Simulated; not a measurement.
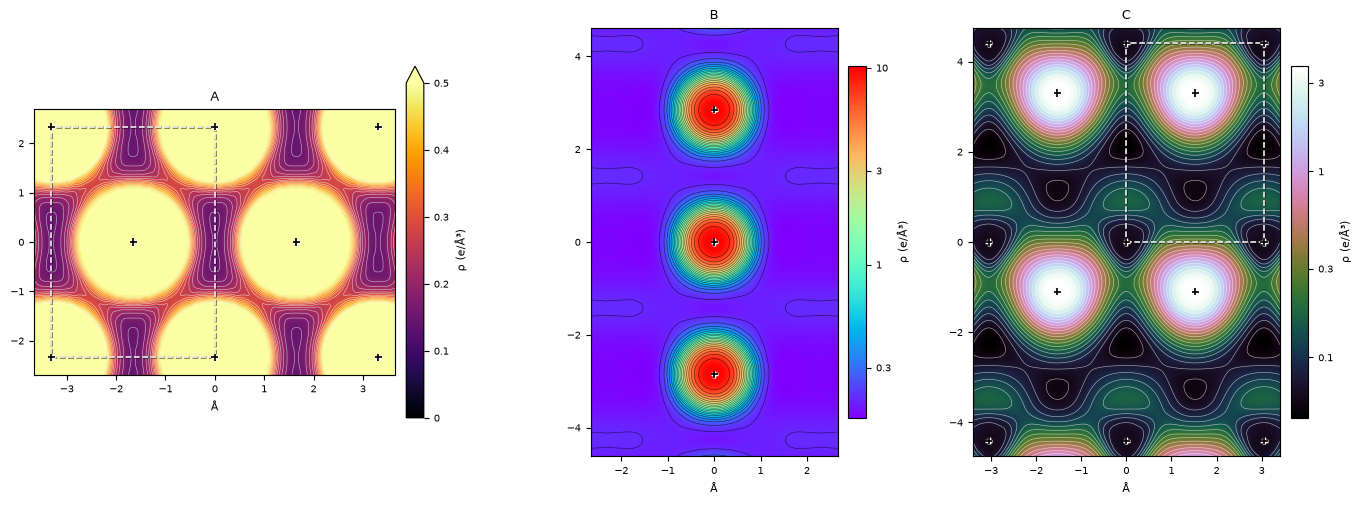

The valence charge density (pseudo) of 3 systems, each on a plane through atoms (crosses mark nuclei in the plane).

Method: DFT PBE, scalar-relativistic, plane waves, PAW.

System 1: Au, the (011) plane of the conventional cell. Space group Im-3m; a cell that goes back to a database of computed crystals (as listed there, or changed since), not necessarily the ambient phase; computed without spin polarisation.

```xyz
2
Lattice="3.3095 0.0000 0.0000 0.0000 3.3095 0.0000 0.0000 0.0000 3.3095" Properties=species:S:1:pos:R:3 pbc="T T T"
Au    0.0000    0.0000    0.0000
Au    1.6547    1.6547    1.6547
```

System 2: AlN, the (010) plane of the conventional cell. Space group Imm2; a structure from a database of computed crystals, not necessarily the ambient phase; changed on purpose from its base cell (strain -0.0400 x Voigt [0, 0, 0, 0, 0, 1], atoms carried along); not relaxed (largest force 0.3 eV/Å).

```
Al N
1.0
     2.15756    2.15756    0.00000
    -2.24562    2.24562    0.00000
     0.00000    0.00000    4.40317
Al N
2 2
Direct
  0.00000 0.00000 0.00000
  0.50000 0.50000 0.50000
  0.00000 0.50000 0.25000
  0.50000 0.00000 0.75000
```

System 3: Ti, the (010) plane of the conventional cell. Space group P6/mmm; a structure from a database of computed crystals, not necessarily the ambient phase; changed on purpose from its base cell (volume × 1.02, shape and atoms relaxed); computed pressure about −2 GPa in this cell; computed without spin polarisation.

```
CELL_PARAMETERS angstrom
4.62116 0.00000 0.00000
-2.31058 4.00204 0.00000
0.00000 0.00000 2.84693
ATOMIC_POSITIONS crystal
Ti 0.00000 0.00000 0.00000
Ti 0.33333 0.66667 0.50000
Ti 0.66667 0.33333 0.50000
```

> Which map belongs to which system?

Panel A is system 1, Au: the plane holds Au. Au–Au (2.87 Å): ρ is about 0.28 e/Å³ halfway. Panel B is system 3, Ti: the plane holds Ti. Ti–Ti (2.85 Å): ρ at the midpoint is about 0.18 e/Å³. Panel C is system 2, AlN: the plane holds Al and N. Al–N (1.88 Å): ρ at the midpoint is about 0.7 e/Å³.

Cost: 3 timed runs behind this took 4 to 23 s of wall time each, on one thread of AMD EPYC 7R43 (Zen 3) or Intel Xeon 6975P-C (Granite Rapids). Of these: PBE single point (2 atoms), 4 s; PBE fixed-volume relaxation (3 atoms), 23 s. Launch command of the longest: `dft run input.yaml --threads 1 --pin off --max-ram 3072MiB --backend cpu --events-out ev --progress --plain --runs-dir out`. Each time covers all that its run computed. The hosts were shared with other jobs. The program was a development build.
